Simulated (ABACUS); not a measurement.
## Geometry relaxation, with input and output: P (part 1 of 2)

- system: P (Cmce, 4 atoms in the cell)
- method: Kohn-Sham DFT of a periodic cell, r2SCAN, SG15 ONCV 1.2 PBE, no spin polarisation (ABACUS 3.10.1)

The structure derives from a Materials Project entry.

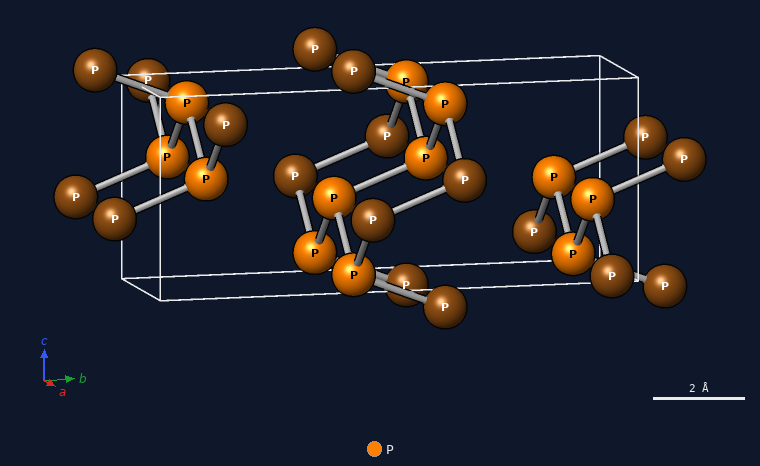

The input geometry (ball-and-stick view of the cell 2 times as large as that of the calculation, set on its symmetry axes, seen slightly off an axis; neighbours outside the cell are drawn fainter). Near neighbours in the crystal (not all of them lie inside the picture): P has 3 P at 2.20 to 2.25 Å.

Results in brief:

- outcome: converged
- space group (tolerance 0.01 Å): Cmce (64)
- electrons treated: 20
- free energy: −718.1098 eV
- Fermi energy: 6.823 eV
- gap on the k-point mesh: 0.55 eV
- pressure: −0.01 GPa
- final volume: 82.35 Å³
- largest force (length of the vector) at the end: 0.010 eV/Å
- final cell: a = 5.728 Å, b = 5.728 Å, c = 4.518 Å, α = 90.00°, β = 90.00°, γ = 146.25°
- hardware: 4 threads of AMD EPYC (Zen 5), 16 GiB of memory available, shared host

Input:
```python
"""Relaxation by an ASE optimiser with ABACUS as a small file-based calculator."""
import re
import subprocess
import numpy as np
from ase.calculators.calculator import Calculator, all_changes
from ase.filters import FrechetCellFilter
from ase.io import read
from ase.optimize import FIRE
from ase.stress import full_3x3_to_voigt_6_stress
from ase.units import Bohr, GPa

atoms = read("P.xyz")
atoms = atoms[(-atoms.numbers).argsort(kind="stable")]  # ABACUS lists atoms element by element
pseudo = {'P': 'P_ONCV_PBE-1.2.upf'}
orbital = {}
magmoms = None
kmesh = [5, 5, 4]
params = {
    'suffix': 'P',
    'calculation': 'scf',
    'basis_type': 'pw',
    'pseudo_dir': './',
    'symmetry': 1,
    'dft_functional': 'MGGA_X_R2SCAN+MGGA_C_R2SCAN',
    'ecutwfc': 69,
    'pseudo_rcut': 10,
    'nspin': 1,
    'nbands': 14,
    'ks_solver': 'dav',
    'smearing_method': 'fd',
    'smearing_sigma': 0.00367493,
    'scf_thr': 1e-08,
    'scf_nmax': 100,
    'mixing_type': 'broyden',
    'mixing_beta': 0.7,
    'cal_force': 1,
    'cal_stress': 1,
    'mixing_tau': 1,
    'kpar': 4,
}


def write_input(atoms):
    symbols = atoms.get_chemical_symbols()
    elements = list(dict.fromkeys(symbols))
    lines = ["ATOMIC_SPECIES"] + [f"{e} {atoms.get_masses()[symbols.index(e)]:.4f} {pseudo[e]}" for e in elements]
    if orbital:
        lines += ["", "NUMERICAL_ORBITAL"] + [orbital[e] for e in elements]
    lines += ["", "LATTICE_CONSTANT", f"{1 / Bohr:.10f}", "", "LATTICE_VECTORS"]
    lines += [" ".join(f"{x:.10f}" for x in v) for v in atoms.cell]
    lines += ["", "ATOMIC_POSITIONS", "Direct"]
    for e in elements:
        lines += ["", e, "0.0", str(symbols.count(e))]
        for i, p in enumerate(atoms.get_scaled_positions(wrap=False)):
            if symbols[i] == e:
                mag = "" if magmoms is None else " mag " + " ".join(str(x) for x in (magmoms[i] if isinstance(magmoms[i], list) else [magmoms[i]]))
                lines.append(" ".join(f"{x:.10f}" for x in p) + " 1 1 1" + mag)
    open("STRU", "w").write("\n".join(lines) + "\n")
    open("KPT", "w").write("K_POINTS\n0\nGamma\n%d %d %d 0 0 0\n" % tuple(kmesh))
    open("INPUT", "w").write("INPUT_PARAMETERS\n" + "".join(f"{k:<20s}{v}\n" for k, v in params.items()))


class Abacus(Calculator):
    implemented_properties = ["energy", "free_energy", "forces", "stress"]

    def calculate(self, atoms=None, properties=("energy",), system_changes=all_changes):
        super().calculate(atoms, properties, system_changes)
        write_input(self.atoms)
        subprocess.run(['mpirun', '-np', '4', 'abacus'], check=True)
        log = open("OUT.P/running_scf.log").read()
        if "charge density convergence is achieved" not in log:
            raise RuntimeError("SCF not converged")
        rows = lambda title, n: np.array([l.split()[-3:] for l in log.split(title)[-1].split("\n")[2:2 + n]], float)
        energy = float(re.findall(r"FINAL_ETOT_IS (\S+)", log)[-1])
        stress = -rows("TOTAL-STRESS", 3) / 10 * GPa  # ABACUS prints kbar, compression positive
        self.results = dict(energy=energy, free_energy=energy, forces=rows("TOTAL-FORCE", len(self.atoms)), stress=full_3x3_to_voigt_6_stress(stress))


atoms.calc = Abacus()
opt = FIRE(FrechetCellFilter(atoms), logfile="opt.log", trajectory="relax.traj")
print("optimiser converged:", opt.run(fmax=0.01, steps=60))
```

File P.xyz:
```
4
Lattice="1.6477431241 -5.4650377251 0.0000000000 1.6477431241 5.4650377251 0.0000000000 0.0000000000 0.0000000000 4.5436355900" Properties=species:S:1:pos:R:3 pbc="T T T"
P      1.6477431241     -4.4173149036      2.6753615623
P      1.6477431241      4.4173149036      1.8682740277
P      1.6477431241     -1.0477228215      0.4035437673
P      1.6477431241      1.0477228215      4.1400918227
```

File INPUT:
```
INPUT_PARAMETERS
suffix              P
calculation         scf
basis_type          pw
pseudo_dir          ./
symmetry            1
dft_functional      MGGA_X_R2SCAN+MGGA_C_R2SCAN
ecutwfc             69
pseudo_rcut         10
nspin               1
nbands              14
ks_solver           dav
smearing_method     fd
smearing_sigma      0.00367493
scf_thr             1e-08
scf_nmax            100
mixing_type         broyden
mixing_beta         0.7
cal_force           1
cal_stress          1
mixing_tau          1
kpar                4
```

File STRU:
```
ATOMIC_SPECIES
P 30.9738 P_ONCV_PBE-1.2.upf

LATTICE_CONSTANT
1.8897261258

LATTICE_VECTORS
1.6625517466 -5.4811333003 0.0000000000
1.6625517466 5.4811333003 0.0000000000
0.0000000000 0.0000000000 4.5183267996

ATOMIC_POSITIONS
Direct

P
0.0
4
0.9035859400 0.0964140600 0.5863348199 1 1 1
0.0964140600 0.9035859400 0.4136651801 1 1 1
0.5964140600 0.4035859400 0.0863348199 1 1 1
0.4035859400 0.5964140600 0.9136651801 1 1 1
```

File KPT:
```
K_POINTS
0
Gamma
5 5 4 0 0 0
```

Launched with:
```bash
OMP_NUM_THREADS=1 python run_abacus.py > log
```

Output:
```
ABACUS v3.10.1

               Atomic-orbital Based Ab-initio Computation at UStc

 ------------------------------------------------------------------------------------

 READING GENERAL INFORMATION
                           global_out_dir = OUT.P/
                           global_in_card = INPUT
                               pseudo_dir = ./
                              orbital_dir =
                                    DSIZE = 4
                                    GSIZE = 1

 READING UNITCELL INFORMATION
                                    ntype = 1
                  lattice constant (Bohr) = 1.88973
              lattice constant (Angstrom) = 1

 READING ATOM TYPE 1
                               atom label = P
                      L=0, number of zeta = 1
                      L=1, number of zeta = 1
                      L=2, number of zeta = 1
             number of atom for this type = 4

                        TOTAL ATOM NUMBER = 4
DIRECT COORDINATES
    atom                   x                   y                   z     mag                  vx                  vy                  vz
taud_P1            0.9035859400        0.0964140600        0.5863348199  0.0000        0.0000000000        0.0000000000        0.0000000000
taud_P2            0.0964140600        0.9035859400        0.4136651801  0.0000        0.0000000000        0.0000000000        0.0000000000
taud_P3            0.5964140600        0.4035859400        0.0863348199  0.0000        0.0000000000        0.0000000000        0.0000000000
taud_P4            0.4035859400        0.5964140600        0.9136651801  0.0000        0.0000000000        0.0000000000        0.0000000000

                          Volume (Bohr^3) = 555.712
                             Volume (A^3) = 82.3479

 Lattice vectors: (Cartesian coordinate: in unit of a_0)
             +1.66255            -5.48113                  +0
             +1.66255            +5.48113                  +0
                   +0                  +0            +4.51833
 Reciprocal vectors: (Cartesian coordinate: in unit of 2 pi/a_0)
            +0.300743           -0.091222                  +0
            +0.300743           +0.091222                  -0
                   -0                  -0           +0.221321
 The esolver type has been set to : ksdft_pw

                PAO radial cut off (Bohr) = 10

 Read in pseudopotential file is P_ONCV_PBE-1.2.upf
                     pseudopotential type = NC
          exchange-correlation functional = PBE
                 nonlocal core correction = 0
                        valence electrons = 5
                                     lmax = 1
                           number of zeta = 0
                     number of projectors = 4
                           L of projector = 0
                           L of projector = 0
                           L of projector = 1
                           L of projector = 1
 XC functional updated to : MGGA_X_R2SCAN+MGGA_C_R2SCAN
          exchange-correlation functional = MGGA_X_R2SCAN+MGGA_C_R2SCAN
     initial pseudo atomic orbital number = 0

 SETUP THE ELECTRONS NUMBER
             electron number of element P = 5
       total electron number of element P = 20
            AUTOSET number of electrons:  = 20
                           occupied bands = 10
                                   NBANDS = 14
                                   NLOCAL = 36

 SETUP THE PLANE WAVE BASIS
 energy cutoff for charge/potential (unit:Ry) = 276
            fft grid for charge/potential = [ 60, 60, 45 ]
                        fft grid division = [ 1, 1, 1 ]
        big fft grid for charge/potential = [ 60, 60, 45 ]
                                     nbxx = 162000
                                     nrxx = 162000

 SETUP PLANE WAVES FOR CHARGE/POTENTIAL
                    number of plane waves = 43063
                         number of sticks = 1431

 PARALLEL PW FOR CHARGE/POTENTIAL
     PROC   COLUMNS(POT)             PW
        1           1431          43063
 --------------- sum -------------------
        1           1431          43063
                            number of |g| = 5895
                                  max |g| = 24.9612
                                  min |g| = 0

----------- Double Check Mixing Parameters Begin ------------
mixing_type: broyden
mixing_beta: 0.7
mixing_gg0: 1
mixing_gg0_min: 0.1
mixing_ndim: 8
----------- Double Check Mixing Parameters End ------------

 LATTICE VECTORS: (CARTESIAN COORDINATE: IN UNIT OF A0)
             +1.66255            -5.48113                  +0
             +1.66255            +5.48113                  +0
                   +0                  +0            +4.51833
                       right hand lattice = 1
                                   NORM_A = 5.72773
                                   NORM_B = 5.72773
                                   NORM_C = 4.51833
                           ALPHA (DEGREE) = 90
                           BETA  (DEGREE) = 90
                           GAMMA (DEGREE) = 146.253

 The lattice vectors have been changed (STRU_SIMPLE.cif)

(for optimal symmetric configuration:)
                             BRAVAIS TYPE = 11
                     BRAVAIS LATTICE NAME = 11. Orthorhombic C (base-centered)
                                    ibrav = 11
                                    IBRAV = 11
                                  BRAVAIS = BASE CENTERED ORTHORHOMBIC CELL
                       LATTICE CONSTANT A = 3.3251
                                B/A RATIO = 3.29682
                                C/A RATIO = 1.35885
Original cell was already a primitive cell.
                        ROTATION MATRICES = 8
              PURE POINT GROUP OPERATIONS = 4
                   SPACE GROUP OPERATIONS = 8
                                       C2 = 1
                                       C3 = 0
                                       C4 = 0
                                       C6 = 0
                                       S1 = 1
                                       S3 = 0
                                       S4 = 0
                                       S6 = 0
                              POINT GROUP = C_2h
                                       C2 = 3
                                       C3 = 0
                                       C4 = 0
                                       C6 = 0
                                       S1 = 3
                                       S3 = 0
                                       S4 = 0
                                       S6 = 0
               POINT GROUP IN SPACE GROUP = D_2h

 SETUP K-POINTS
                                    nspin = 1
                   Input type of k points = Monkhorst-Pack(Gamma)
                                   nkstot = 100
                       right hand lattice = 1
(for reciprocal lattice: )
                             BRAVAIS TYPE = 11
                     BRAVAIS LATTICE NAME = 11. Orthorhombic C (base-centered)
                                    ibrav = 11
                       right hand lattice = 1
(for k-lattice: )
                             BRAVAIS TYPE = 11
                     BRAVAIS LATTICE NAME = 11. Orthorhombic C (base-centered)
                                    ibrav = 11
                       right hand lattice = 1
                        ROTATION MATRICES = 8
                               nkstot_ibz = 27
K-POINTS REDUCTION ACCORDING TO SYMMETRY
     IBZ    DIRECT_X    DIRECT_Y    DIRECT_Z  WEIGHT  ibz2bz
       1  0.00000000  0.00000000  0.00000000  0.0100       0
       2  0.20000000  0.00000000  0.00000000  0.0400       1
       3  0.40000000  0.00000000  0.00000000  0.0400       2
       4  0.20000000  0.20000000  0.00000000  0.0200       6
       5  0.40000000  0.20000000  0.00000000  0.0400       7
       6 -0.20000000  0.40000000  0.00000000  0.0400       8
       7 -0.20000000  0.20000000  0.00000000  0.0200       9
       8  0.40000000  0.40000000  0.00000000  0.0200      12
       9 -0.40000000  0.40000000  0.00000000  0.0200      13
      10  0.00000000  0.00000000  0.25000000  0.0200      25
      11  0.20000000  0.00000000  0.25000000  0.0800      26
      12  0.40000000  0.00000000  0.25000000  0.0800      27
      13  0.20000000  0.20000000  0.25000000  0.0400      31
      14  0.40000000  0.20000000  0.25000000  0.0800      32
      15 -0.20000000  0.40000000  0.25000000  0.0800      33
      16 -0.20000000  0.20000000  0.25000000  0.0400      34
      17  0.40000000  0.40000000  0.25000000  0.0400      37
      18 -0.40000000  0.40000000  0.25000000  0.0400      38
      19  0.00000000  0.00000000  0.50000000  0.0100      50
      20  0.20000000  0.00000000  0.50000000  0.0400      51
      21  0.40000000  0.00000000  0.50000000  0.0400      52
      22  0.20000000  0.20000000  0.50000000  0.0200      56
      23  0.40000000  0.20000000  0.50000000  0.0400      57
      24 -0.20000000  0.40000000  0.50000000  0.0400      58
      25 -0.20000000  0.20000000  0.50000000  0.0200      59
      26  0.40000000  0.40000000  0.50000000  0.0200      62
      27 -0.40000000  0.40000000  0.50000000  0.0200      63

                               nkstot now = 27
[... K-POINTS DIRECT COORDINATES: 27 rows ...]

           k-point number in this process = 7
       minimum distributed K point number = 6
[... stars of the k points ...]

[... K-POINTS CARTESIAN COORDINATES: 7 rows ...]

[... K-POINTS DIRECT COORDINATES: 7 rows ...]

 SETUP PLANE WAVES FOR WAVE FUNCTIONS
     energy cutoff for wavefunc (unit:Ry) = 69
              fft grid for wave functions = [ 60, 60, 45 ]
                    number of plane waves = 6641
                         number of sticks = 409

 PARALLEL PW FOR WAVE FUNCTIONS
     PROC   COLUMNS(POT)             PW
        1            409           6641
 --------------- sum -------------------
        1            409           6641

 SETUP NONLOCAL PSEUDOPOTENTIALS IN PLANE WAVE BASIS
 P non-local projectors:
 projector 1 L=0
 projector 2 L=0
 projector 3 L=1
 projector 4 L=1
      TOTAL NUMBER OF NONLOCAL PROJECTORS = 32

 Init Non-Local PseudoPotential table :
 Init Non-Local-Pseudopotential done.

                                     npwx = 5397

 -------------------------------------------
 SELF-CONSISTENT
 -------------------------------------------
                                 init_chg = atomic

 PW ALGORITHM --------------- ION=   1  ELEC=   1--------------------------------
 Notice: Threshold on eigenvalues was too large.
 hsover_error=0.2 > DRHO=0.0567328
 Origin diag ethr = 0.01
 New diag ethr = 0.000283664

 Density error is 0.0568228917114
                          Error Threshold = 0.000283664205522
----------------------------------------------------------
     Energy           Rydberg                 eV
----------------------------------------------------------
 E_KohnSham     -52.7623639575       -717.8687897713
 E_Harris       -52.4148686276       -713.1408732567
 E_Fermi        0.4835732049         6.5793509867
----------------------------------------------------------

 PW ALGORITHM --------------- ION=   1  ELEC=   2--------------------------------

 Density error is 0.00587072793131
                          Error Threshold = 0.000284114458557
----------------------------------------------------------
     Energy           Rydberg                 eV
----------------------------------------------------------
 E_KohnSham     -52.7790097086       -718.0952668344
 E_Harris       -52.6725296796       -716.6465317161
 E_Fermi        0.4969378371         6.7611861363
----------------------------------------------------------

 PW ALGORITHM --------------- ION=   1  ELEC=   3--------------------------------

 Density error is 7.33355823729e-05
                          Error Threshold = 2.93536396565e-05
----------------------------------------------------------
     Energy           Rydberg                 eV
----------------------------------------------------------
 E_KohnSham     -52.7800668288       -718.1096496922
 E_Harris       -52.7821738252       -718.1383168487
 E_Fermi        0.5008970271         6.8150536805
----------------------------------------------------------

 PW ALGORITHM --------------- ION=   1  ELEC=   4--------------------------------

 Density error is 1.59033821087e-06
                          Error Threshold = 3.66677911865e-07
----------------------------------------------------------
     Energy           Rydberg                 eV
----------------------------------------------------------
 E_KohnSham     -52.7800796963       -718.1098247644
 E_Harris       -52.7804636950       -718.1150493335
 E_Fermi        0.5013834582         6.8216719140
----------------------------------------------------------

 PW ALGORITHM --------------- ION=   1  ELEC=   5--------------------------------

 Density error is 1.79532473268e-07
                          Error Threshold = 7.95169105433e-09
----------------------------------------------------------
     Energy           Rydberg                 eV
```
